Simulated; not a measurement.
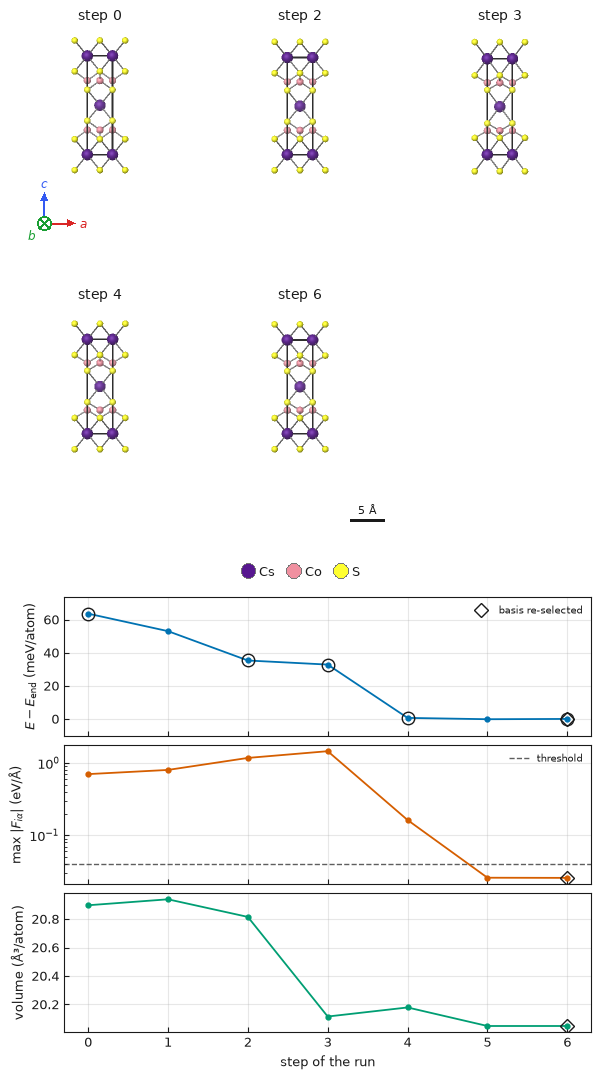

Frames of a relaxation of solid CsCo₂S₂ (built on the database type) (coarse preliminary run), marked on the history of the run. A ball-and-stick model of the conventional cell (2 times the calculation's cell), seen along the b axis. Lengths and directions refer to the drawn axes.

Case: structure listed in a database for this formula (I4/mmm, No. 139).

Level of theory: DFT PBE, scalar-relativistic, plane waves, PAW.

Input file:
```yaml
crystal:
  lattice:
    - [-1.8828744169, 1.8828744169, 7.3679823792]
    - [1.8828744169, -1.8828744169, 7.3679823792]
    - [1.8828744169, 1.8828744169, -7.3679823792]
  atoms:
    - { symbol: Cs, position: [0.0, 0.0, 0.0] }
    - { symbol: Co, position: [0.75, 0.25, 0.5], spin: 2.02 }
    - { symbol: Co, position: [0.25, 0.75, 0.5], spin: 2.02 }
    - { symbol: S, position: [0.34345614, 0.34345614, 0.0], spin: 0.16 }
    - { symbol: S, position: [0.65654386, 0.65654386, 0.0], spin: 0.16 }
basis:
  ecutwfc: 420
kpoints:
  mp_grid: { grid: [6, 6, 6] }
hamiltonian:
  xc: pbe
scf:
  occupations: { method: gaussian, width: 0.1 }
  lower_state_search: "off"
output:
  forces: true
  stress: true
  eigenvalues: true
  populations: true
magnetization:
  spin_polarized: true
relax:
  adjacent_minimum: "off"
  f_tol: 0.04
  max_steps: 70
  cell: { stress_tol: 0.4 }
```

Run as
```bash
dft run input.yaml --threads 1 --pin off --max-ram 2560MiB --backend cpu --events-out ev --progress --plain --runs-dir out
```

Describe the path.

Answer. Over 5 accepted moves (6 points after the start) the energy falls by 63.6 meV per atom. Largest force component: 0.7 eV/Å at the start, 0.026 eV/Å at the end. The pressure goes from −1.84 to −0.13 GPa. At 1 point the geometry stayed and the basis and grid were re-selected for the new cell (energy shift of 0.2 meV per atom at most each time). The largest moves relative to the cell, 0.14 Å, are those of S4 and S5. S4 goes along −c. Co and Cs stay in place. Cell: a = b 3.766 → 3.787 Å (+0.6 %), c 14.736 → 13.982 Å (−5.1 %). Volume −4.1 %. Among the contacts that change: Co2–S4 2.333 → 2.224 Å, Cs1–S4 3.523 → 3.548 Å. Among the angles between lasting bonds that change: S4–Co3–S4 107.6° → 116.7°, S4–Co3–S5 110.4° → 106.0°. The space group stays I4/mmm (No. 139). Cost: 62 s on 1 thread of Intel(R) Xeon(R) 6975P-C (Granite Rapids), with other jobs on the host, peak memory 0.58 GiB. Energy changes below include the shifts from bases selected anew. From step 0 to 2: S atoms move most (0.06 Å), volume −0.4 %, energy −28.3 meV per atom. From step 2 to 3: S atoms move most (0.19 Å), volume −3.4 %, energy −2.5 meV per atom. From step 3 to 4: S atoms move most (0.11 Å), volume +0.3 %, energy −32.2 meV per atom. From step 4 to 6: volume −0.6 %, energy −0.6 meV per atom.

| step | E − E(0), meV/atom | largest force component, eV/Å | pressure, GPa | volume, Å³/atom | note |
| --- | --- | --- | --- | --- | --- |
| 0 | 0.00 | 0.7039 | -1.84 | 20.897 |  |
| 1 | -10.58 | 0.8041 | -2.66 | 20.939 |  |
| 2 | -28.31 | 1.1786 | -4.12 | 20.815 |  |
| 3 | -30.77 | 1.4601 | 4.06 | 20.115 |  |
| 4 | -62.98 | 0.1632 | -0.72 | 20.179 |  |
| 5 | -63.78 | 0.0260 | -0.12 | 20.048 |  |
| 6 | -63.61 | 0.0258 | -0.13 | 20.048 | same geometry, new basis |
